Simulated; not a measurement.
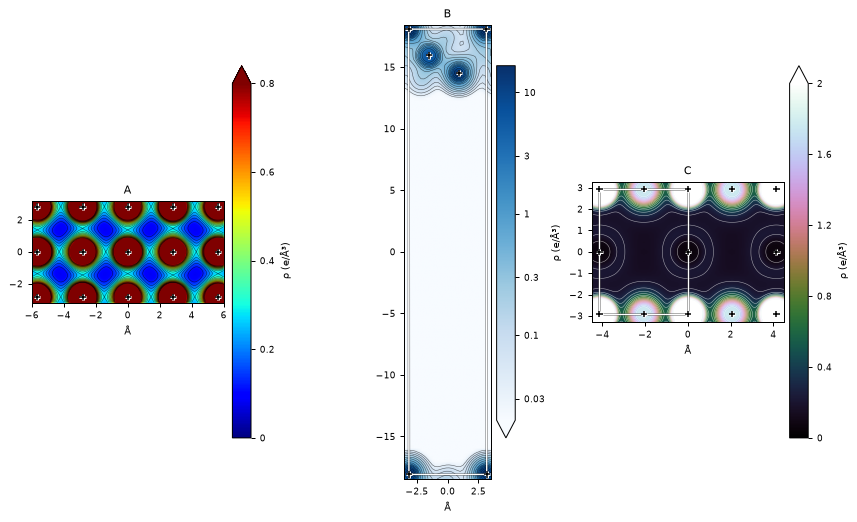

The valence pseudo-density of 3 systems, each on a plane through atoms (crosses mark nuclei in the plane).

These are results of an electronic-structure code, DFT PBEsol, scalar-relativistic, plane waves, PAW, not measurements.

System 1: InAs, the (100) plane of the conventional cell. Space group Fm-3m; a structure from a database of computed crystals, not necessarily the ambient phase.

```
In As
1.0
     5.65293    0.00000    0.00000
     0.00000    5.65293    0.00000
     0.00000    0.00000    5.65293
In As
4 4
Direct
  0.50000 0.00000 0.00000
  0.00000 0.50000 0.00000
  0.00000 0.00000 0.50000
  0.50000 0.50000 0.50000
  0.00000 0.00000 0.00000
  0.50000 0.50000 0.00000
  0.50000 0.00000 0.50000
  0.00000 0.50000 0.50000
```

System 2: Ti3AlC, the (101̄) plane of the conventional cell. Space group Pm-3m; a structure from a database of computed crystals, not necessarily the ambient phase; computed without spin polarisation.

```yaml
crystal:
  lattice:
    - [4.14084, 0.00000, 0.00000]
    - [0.00000, 4.14084, 0.00000]
    - [0.00000, 0.00000, 4.14084]
  atoms:
    - { symbol: Ti, position: [0.50000, 0.50000, 0.00000] }
    - { symbol: Ti, position: [0.50000, 0.00000, 0.50000] }
    - { symbol: Ti, position: [0.00000, 0.50000, 0.50000] }
    - { symbol: Al, position: [0.00000, 0.00000, 0.00000] }
    - { symbol: C, position: [0.50000, 0.50000, 0.50000] }
```

System 3: Te2Mo, the (010) plane of the conventional cell. Space group P2₁/m; a structure from a database of computed crystals, not necessarily the ambient phase; computed without spin polarisation.

Match each panel to its system.

Answer. Panel A is system 1, InAs: the plane holds In and As. In–As (2.83 Å): ρ is about 0.28 e/Å³ halfway. Panel B is system 3, Te2Mo: the plane holds Te and Mo. Te–Mo (2.70 Å): the density is about 0.44 e/Å³ at the midpoint. Panel C is system 2, Ti3AlC: the plane holds Ti, Al and C. Ti–C (2.07 Å): the density is about 0.58 e/Å³ at the midpoint.

Cost: 3 timed runs behind this (PBEsol cell relaxation; inputs of 2 to 6 atoms) took 8.4 s to 3.6 min of wall time each, on 2 threads of various Arm Neoverse and Intel Xeon processors. Launch command of the longest: `dft run input.yaml --threads 2 --pin off --max-ram 7168MiB --backend cpu --events-out ev --progress --plain --runs-dir out`. The hosts were shared, so the times are rough. The program was a development build.
